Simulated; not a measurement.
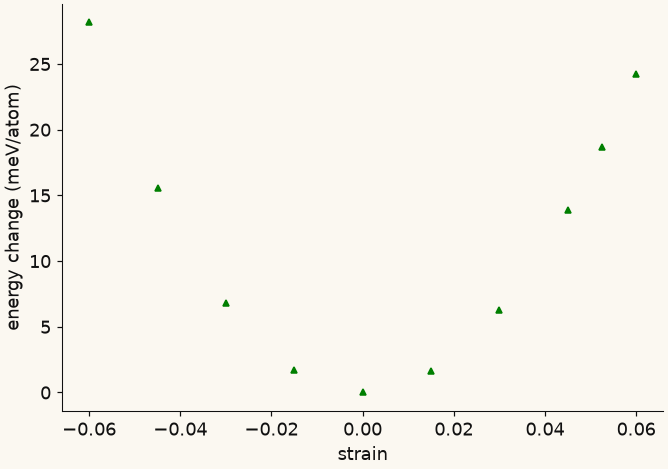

Plotted: energy change against strain.

How it was computed, with an electronic-structure code: homogeneous strain of a crystal along one Voigt pattern with engineering shear, fractional coordinates fixed, by plane-wave density functional theory with PAW datasets, free energies less that of the undisturbed cell, pressure positive in compression; scalar-relativistic. Level: PBEsol, no spin polarisation.

For which of these solids was it computed?
A. AlGaN₂, P-4m2 (No. 115), 10.9 Å³/atom, strain pattern [1, 1, 0, 0, 0, 0]
B. PtSe₂, P-3m1 (No. 164), 19.9 Å³/atom, strain pattern [0, 0, 1, 0, 0, 0]
C. Si, P6_3/mmc (No. 194), 20.1 Å³/atom, strain pattern [1, -1, 0, 0, 0, 0]

Answer. B, PtSe₂: energy change from 0.00 meV/atom to 28.16 meV/atom. The others give: AlGaN₂, energy change from 0.00 meV/atom to 13.05 meV/atom; Si, energy change from 0.00 meV/atom to 34.93 meV/atom.

For AlGaN₂, limits of the calculation: reference crystal is not relaxed.

For Si, limits of the calculation: gap closes along the scan on a mesh chosen for the insulator; narrow smearing for a metal; reference crystal is not relaxed.

Time and hardware: 30 of the runs behind this (PBEsol single point; inputs of 3 to 4 atoms) took 4 to 17 s of wall time each (median 9.9 s), on one thread of AMD EPYC 7R43 (Zen 3) or Arm Neoverse V2. The hosts were shared, so the times are rough. The program was a development build.
